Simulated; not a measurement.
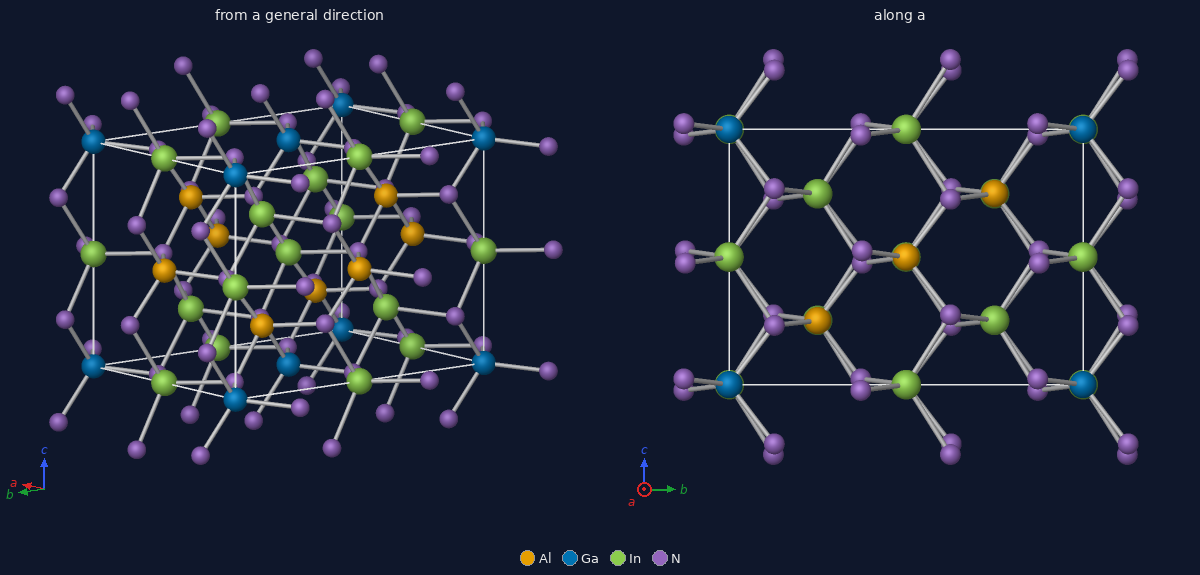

This ball-and-stick model is shown from a general direction and along the a axis. The parallelepiped is the conventional unit cell. Some atoms of the next cells are drawn as well.

The composition is Al3In4GaN8.

What is the coordination of Al?

Answer. Four N in a tetrahedral arrangement.

What surrounds each In atom?

Answer. Each In has four N in a distorted tetrahedral arrangement.

How far does the bonding extend?

Answer. The bonds build a three-dimensional framework.

The structure comes from a structure listed in the Materials Project, with elements exchanged, so it need not be a known form of the compound. Atoms and cell were optimised with the program, DFT PBEsol, scalar-relativistic, plane waves, PAW.

The PBEsol cell relaxation behind this (16 atoms in its input) took 3.8 min (wall time) on 2 threads of Intel Xeon 6975P-C (Granite Rapids), with a peak memory of 1.4 GiB. The host was shared, so the time is rough. The program was a development build.
